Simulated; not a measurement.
System: TiSi, space group Cmmm (No. 65).

Input file:
```
crystal:
  lattice:
    - [3.6093578088, 0.0, 0.0]
    - [0.0, 7.5700090721, 0.0]
    - [0.0, 0.0, 4.1461233464]
  atoms:
    - { symbol: Ti, position: [0.0, 0.5, 0.05075] }
    - { symbol: Ti, position: [0.5, 0.5, 0.55075] }
    - { symbol: Ti, position: [0.5, 0.0, 0.55075] }
    - { symbol: Ti, position: [0.0, 0.0, 0.05075] }
    - { symbol: Si, position: [0.0, 0.75, 0.55075] }
    - { symbol: Si, position: [0.0, 0.25, 0.55075] }
    - { symbol: Si, position: [0.5, 0.25, 0.05075] }
    - { symbol: Si, position: [0.5, 0.75, 0.05075] }
basis:
  ecutwfc: 420
kpoints:
  mp_grid: { grid: [10, 6, 10] }
hamiltonian:
  xc: pbesol
scf:
  occupations: { method: fermi_dirac, width: 0.15 }
output:
  forces: true
  stress: true
  eigenvalues: true
elastic:
  mode: relaxed_ion
  amplitude: 0.005
  stencil: two_point
```

Launched with:
```bash
dft run input.yaml --threads 4 --pin off --max-ram 12288MiB --backend cpu --events-out ev --progress --plain --runs-dir out
```

How it was computed, with an electronic-structure code: elastic stress-strain coefficients at zero temperature from small strains of the given cell, Voigt order xx yy zz yz xz xy, Cartesian axes of the cell vectors; plane waves with PAW datasets, Γ-centred k mesh. Level: PBEsol, no spin polarisation.

wave cutoff 420 eV; k mesh 10×6×10; occupations Fermi–Dirac; smearing width 0.15 eV; ions relaxed; strain amplitude 0.005.

What does the calculation give for the Young's modulus as a function of direction in the xy, xz and yz planes?

Over all directions E runs from 53 to 260 GPa, a ratio of 4.9, a strong anisotropy. E is 125 GPa along x, 180 GPa along y and 88 GPa along z, and 103 GPa along the body diagonal x + y + z. The Hill averages are K = 142 GPa and G = 57 GPa, Poisson's ratio 0.32; K/G = 2.50, above Pugh's empirical 1.75, a sign of ductile behaviour in a metal.

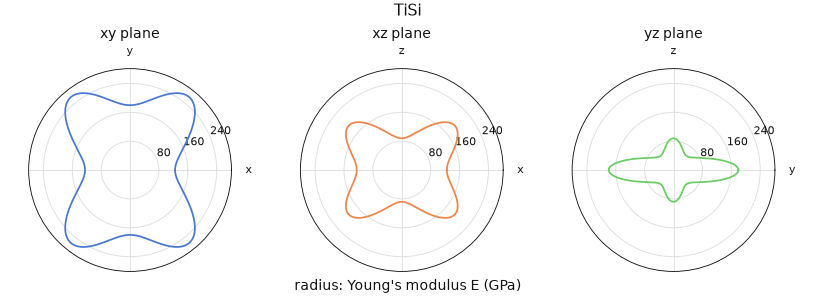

Note: metal sensitive to the k mesh.

Cost: the PBEsol elastic-constant run behind this (8 atoms in its input) took 2.5 min on 4 threads of Arm Neoverse V2, with a peak memory of 1.2 GiB. The host was shared, and the program was a development build.
